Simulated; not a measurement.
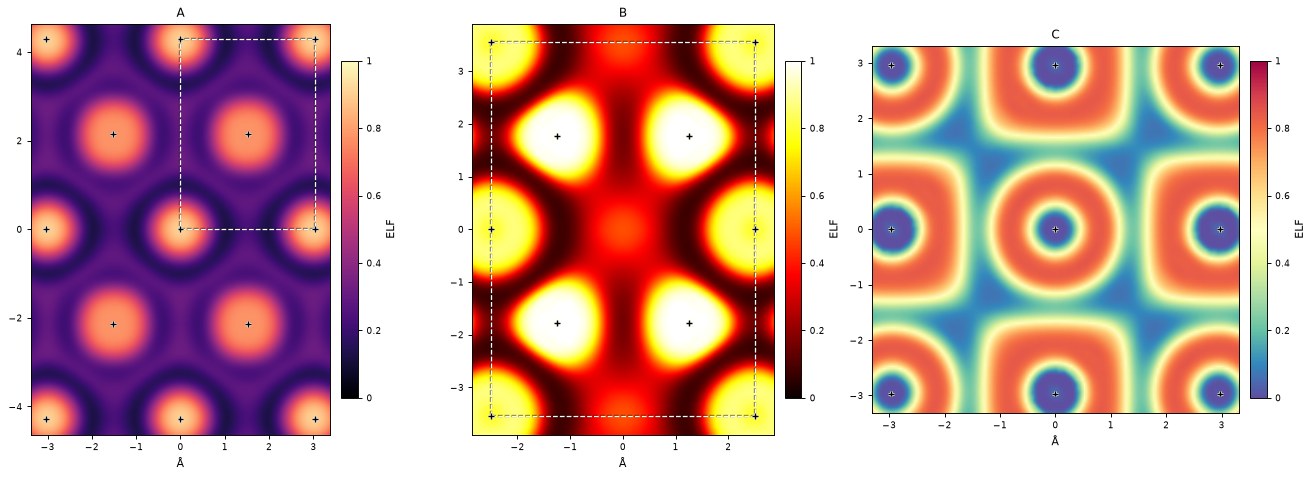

The ELF of 3 systems, each on a plane through atoms (crosses mark nuclei in the plane).

Computed with DFT PBE, scalar-relativistic, plane waves, PAW.

System 1: LuH$_{2}$, the (011) plane of the conventional cell. Space group Fm-3m; computed without spin polarisation.

```
Lu H
1.0
     5.02015    0.00000    0.00000
     0.00000    5.02015    0.00000
     0.00000    0.00000    5.02015
Lu H
4 8
Direct
  0.00000 0.00000 0.00000
  0.50000 0.50000 0.00000
  0.50000 0.00000 0.50000
  0.00000 0.50000 0.50000
  0.25000 0.25000 0.25000
  0.75000 0.75000 0.25000
  0.75000 0.25000 0.75000
  0.25000 0.75000 0.75000
  0.75000 0.25000 0.25000
  0.25000 0.75000 0.25000
  0.25000 0.25000 0.75000
  0.75000 0.75000 0.75000
```

System 2: LaP, the (010) plane of the conventional cell. Space group Fm-3m; changed on purpose from its base cell (volume × 0.94); computed pressure about 5 GPa in this cell.

```xyz
8
Lattice="5.9297 0.0000 0.0000 0.0000 5.9297 0.0000 0.0000 0.0000 5.9297" Properties=species:S:1:pos:R:3 pbc="T T T"
La    0.0000    0.0000    0.0000
La    2.9649    2.9649    0.0000
La    2.9649    0.0000    2.9649
La    0.0000    2.9649    2.9649
P     2.9649    0.0000    0.0000
P     0.0000    2.9649    0.0000
P     0.0000    0.0000    2.9649
P     2.9649    2.9649    2.9649
```

System 3: MnRh, the (11̄0) plane of the conventional cell. Space group Pm-3m; spin-polarised.

```
CELL_PARAMETERS angstrom
3.03262 0.00000 0.00000
0.00000 3.03262 0.00000
0.00000 0.00000 3.03262
ATOMIC_POSITIONS crystal
Mn 0.00000 0.00000 0.00000
Rh 0.50000 0.50000 0.50000
```

Question: Which map belongs to which system?

Answer: Panel A is system 3, MnRh: the plane holds Mn and Rh. Mn–Rh (2.63 Å): the ELF is about 0.30 at the midpoint: no localised pair shows between them. Panel B is system 1, LuH$_{2}$: the plane holds Lu and H. Lu–H (2.17 Å): the ELF climbs to about 1 towards the hydrogen. Panel C is system 2, LaP: the plane holds La and P. La–P (2.96 Å): the ELF peaks at about 0.85 in the valence shell of P, 0.9 Å from its nucleus, and drops to about 0.20 between the two atoms.

Timing: 3 timed runs behind this (inputs of 2 to 3 atoms) took 2.6 s to 1.8 min of wall time each, on one thread of various AMD EPYC and Intel Xeon processors. Launch command: `dft run input.yaml --threads 1 --pin off --max-ram 2560MiB --backend cpu --events-out ev --progress --plain --runs-dir out`. The hosts were shared, so the times are rough. The program was a development build.
